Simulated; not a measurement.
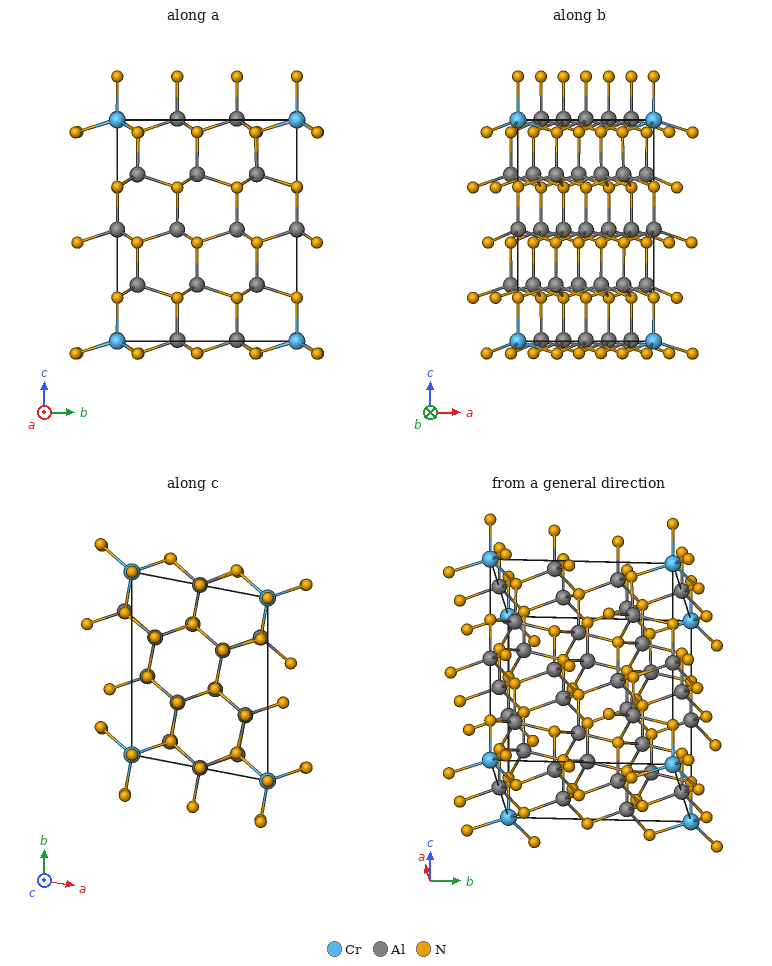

Shown here is a ball-and-stick view of the crystal, taken along the a axis, along the b axis, along the c axis and from a general direction. The cell (the run's own, in a reduced setting) is outlined; an atom on or near a face, edge or corner is repeated at each equivalent position. Some atoms of the next cells are drawn as well.

The cell measures a = 6.23 Å, b = 8.24 Å, c = 9.96 Å, α = 90.00°, β = 90.00°, γ = 100.89°.

Connected in the drawing: Al–N up to 2.38 Å, Cr–N up to 2.73 Å (cut-off distances).

The composition is Al$_{23}$CrN$_{24}$.

**What is the coordination of Al?**

Four N in a tetrahedral arrangement at about 1.9 Å.

**Describe the coordination of Cr.**

Four N in a tetrahedral arrangement at about 1.9 Å.

**How do the bonded atoms link up through the crystal?**

The bonds build a three-dimensional framework.

The starting point was a structure as deposited in the Crystallography Open Database, repeated into a supercell with a point defect put in. The atoms were relaxed in a fixed cell with DFT, PBE, plane-wave PAW, scalar-relativistic.

At this level of theory the cell isn't at rest (compressed, at 5 GPa), so its distances can differ from those at equilibrium, the more so the softer the solid.

Run time: a run of the calculation behind this (48 atoms in its input) took 11 min (wall time) on 4 threads of Arm Neoverse V2, with a peak memory of 3.1 GiB. Launch command: `dft run input.yaml --threads 4 --pin off --max-ram 10240MiB --backend cpu --events-out ev --progress --plain --runs-dir out`. The host was shared, and the program was a development build.
